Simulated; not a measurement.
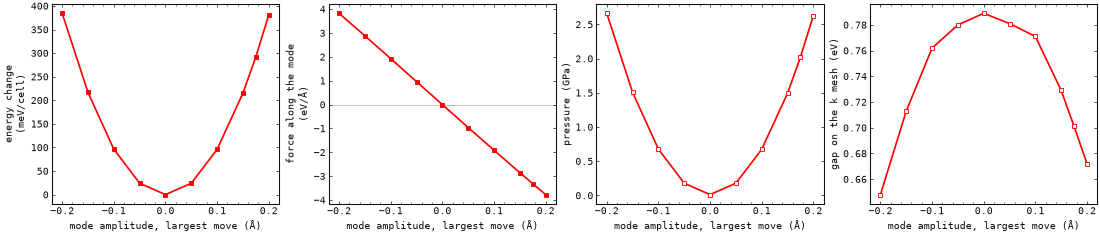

How it was computed, with an electronic-structure code: a normal mode of the cell frozen into a crystal at growing amplitude, by plane-wave density functional theory with PAW datasets, free energies less that of the undisturbed cell, pressure positive in compression; scalar-relativistic. Level: PBE with D3(BJ), no spin polarisation.

- wave cutoff: 420 eV
- k mesh: 12×12×12
- occupations: Gaussian
- smearing width: 0.05 eV
- k shift: (0, 0, 0) (mesh steps)
- start: relaxed

The given structure:
```xyz
3
Lattice="1.5765 0.9102 5.9965 -1.5765 0.9102 5.9965 0.0000 -1.8204 5.9965" Properties=species:S:1:pos:R:3 pbc="T T T"
Mo    0.0000    0.0000    0.0003
S     0.0000    0.0000   13.5562
S     0.0000    0.0000   10.4290
```

Displacement pattern for amplitude 1 (x, y, z for each atom, in the order of the cell):
```tsv
atom	x	y	z
Mo1	0.00	0.00	0.00
S2	-0.71	-0.71	0.00
S3	0.71	0.71	0.00
```

Energy change, force along the mode, pressure and gap on the k mesh against mode amplitude for MoS₂, space group R3m (No. 160).

The energy rises on both sides of the starting structure, which is therefore the lowest of these points. The energy change is 384.4 meV/cell at mode amplitude −0.200 Å and 380.6 meV/cell at 0.200 Å; the lowest computed point is at mode amplitude 0.000 Å (0.0 meV/cell), and no other minimum shows. The force along the mode falls from 3.83 eV/Å at mode amplitude −0.200 Å to −3.77 eV/Å at 0.200 Å, and changes sign near 0.000 Å. The pressure goes from 2.662 GPa at mode amplitude −0.200 Å to 2.628 GPa at 0.200 Å, not monotonically, with a low of 0.012 GPa at 0.000 Å. The gap on the k mesh stays open and runs from 0.648 eV at mode amplitude −0.200 Å to 0.672 eV at 0.200 Å, with its largest value, 0.789 eV, at 0.000 Å.

Timing: 10 of the runs behind this (PBE+D3(BJ) single point; inputs of 3 atoms) needed 6.6 s to 1.8 min of wall time each (median 75 s), on 1 to 2 threads of Intel Xeon 6975P-C (Granite Rapids) or Intel Xeon at 2.5 GHz (Skylake/Cascade Lake). Launch command of the longest: `dft run input.yaml --threads 2 --pin off --max-ram 5120MiB --backend cpu --events-out ev --progress --plain --runs-dir out`. The hosts were shared with other jobs. The program was a development build.
